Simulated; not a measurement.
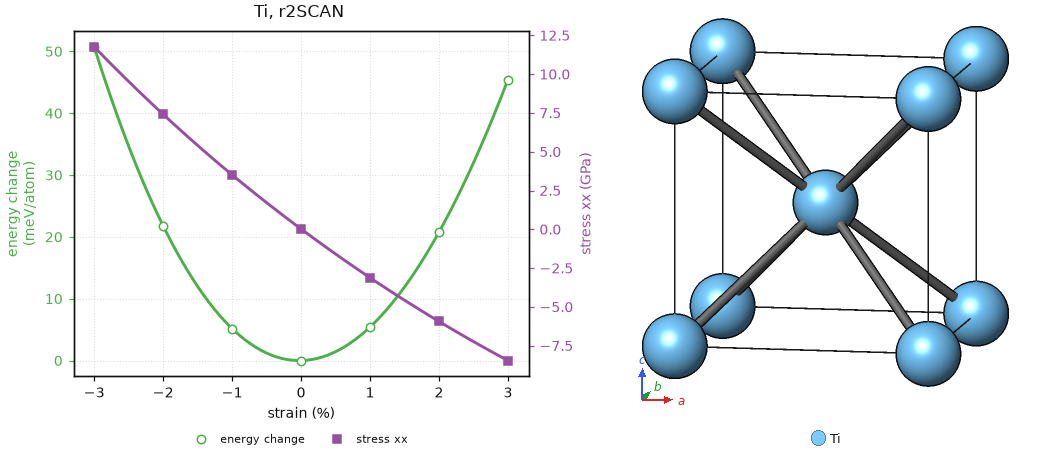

The picture above shows the energy change and stress xx against strain for Ti, space group Im-3m (No. 229). The cell is drawn beside the plot.

Cell as given: a = 3.252 Å, b = 3.252 Å, c = 3.252 Å, α = 90.00°, β = 90.00°, γ = 90.00°; 2 atoms.

Computed with an electronic-structure code: energy, stress and cell of a relaxed crystal along a series of strains, atoms and what the cell freedom names relaxed within the symmetry; stress is positive in compression; plane waves with PAW datasets, Γ-centred k mesh; energies extrapolated to zero smearing. Level: r2SCAN, no spin polarisation.

wave cutoff 500 eV; k mesh 16×16×16; occupations Gaussian; smearing width 0.1 eV; strain kind isotropic; cell freedom cell held, all vectors scaled.

The stress yy equals the stress xx; the stress zz equals the stress xx.

Is the starting structure at a minimum along this coordinate?

Yes: the energy rises on both sides of the starting structure, which is therefore a minimum along this path.

How does the stress xx vary with strain?

It falls from 11.76 GPa at strain −3 % to −8.46 GPa at 3 %, and changes sign near 0 %.

Is there a gap?

No, the levels on the k mesh show a metal at every point.

Cost: 7 timed runs behind this (r2SCAN single point; inputs of 2 atoms) needed 8 to 11 s of wall time each (median 10 s), on one thread of Arm Neoverse V2. Launch command: `dft run input.yaml --threads 1 --pin off --max-ram 2560MiB --backend cpu --events-out ev --progress --plain --runs-dir out`. The hosts were shared, so the times are rough. The program was a development build.
